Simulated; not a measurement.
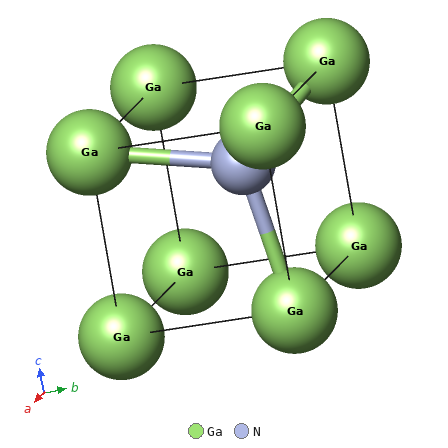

System: substitution (removed Ga, added Mn) in GaN. The picture shows the cell.

Structure:
```xyz
2
Lattice="0.0000 2.2742 2.2742 2.2742 0.0000 2.2742 2.2742 2.2742 0.0000" Properties=species:S:1:pos:R:3 pbc="T T T"
Ga    0.0000    0.0000    0.0000
N     3.4113    3.4113    3.4113
```

Computed with an electronic-structure code: charge states of a point defect in a periodic supercell, each relaxed, energies over the elements' standard states with the Fermi level at the host's valence band top, point-charge and potential alignment terms added, no band filling term, levels over that top; plane waves with PAW datasets; energies extrapolated to zero smearing. Level: PBE, allowed.

host atoms in supercell 32; wave cutoff 420 eV; k mesh 2×2×2; occupations Gaussian; smearing width 0.01 eV; k shift (0.5, 0.5, 0.5) (mesh steps); start displacement 0 Å; defect kind substitution; removed element Ga; added element Mn; defect place (0, 0, 0) (fraction of the host cell vector); host gap 1.541 eV; static dielectric xx yy zz (11, 11, 11).

Describe the result: the formation energy of each charge state against the Fermi level.

The stable charge changes at 0.88 eV (+1/0) and 1.48 eV (0/−1) above the valence band top. Of the charges run, the lowest is +1 at the valence band top, +1 at mid-gap and −1 at the conduction band bottom, 1.54 eV higher. With the Fermi level at mid-gap the formation energy is 1.7 eV against the elements' standard states.

```csv
charge,formation energy with the Fermi level at the valence band top (eV)
+1,0.89
0,1.77
-1,3.25
```

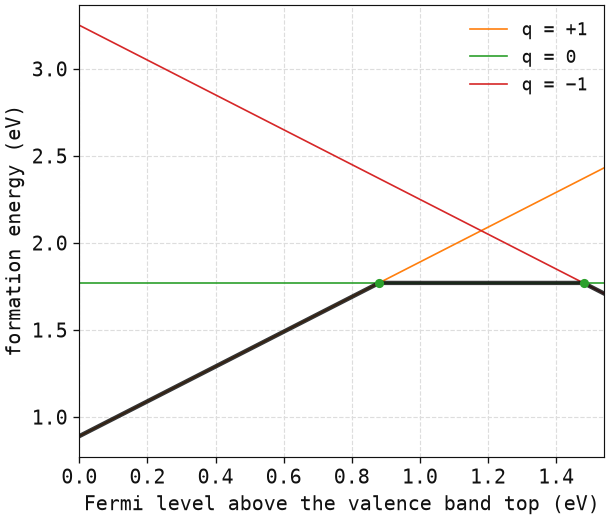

The thick line follows the lowest charge state; the axis spans the host's computed gap.

Limits of the calculation: another magnetic order may lie lower; charged cell in a neutralising background; coarse k mesh; narrow smearing for a metal; potential alignment in doubt; small supercell; symmetry that the supercell leaves at the site kept.

Wall times with 32 atoms in the input: PBE single point, 6 s on 4 threads of Arm Neoverse V2; PBE relaxation (3 runs), 61 to 88 s each on 4 threads of Arm Neoverse V1. Launch command: `dft run input.yaml --threads 4 --pin off --max-ram 6144MiB --backend cpu --events-out ev --progress --plain --runs-dir out`. This isn't a like-for-like benchmark. The machines were shared, so the times are rough. The program was a development build.
